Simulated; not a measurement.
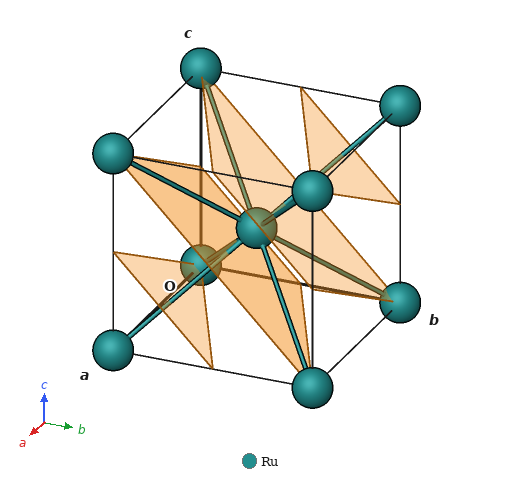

Every member of one family of equally spaced planes, hx + ky + lz = a whole number, that cuts the unit cell is shaded (one member passes through the origin O). Crystal: Ru, coordinates from a relaxation with the program, DFT PBEsol, scalar-relativistic, plane waves, PAW; the starting structure was generated, so it need not be a known form of this composition. Symmetry computed with spglib at a tolerance of 0.002 Å; standard conventional cell.

a = 3.018 Å, b = 3.018 Å, c = 3.018 Å, α = 90.00°, β = 90.00°, γ = 90.00°.

### Index the planes.

(1 −2 −2); the opposite sign names the same planes. The member next to the origin meets the axes a at 1, b at −1/2, c at −1/2.

### What is the spacing?

d = 1.006 Å.

### Which atoms of the cell lie in these planes (within 0.03 Å)?

1 of the 2 Ru.

Time and hardware: the PBEsol cell relaxation behind this took 6.9 s of wall time on one thread (processor not recorded). The program was a development build.
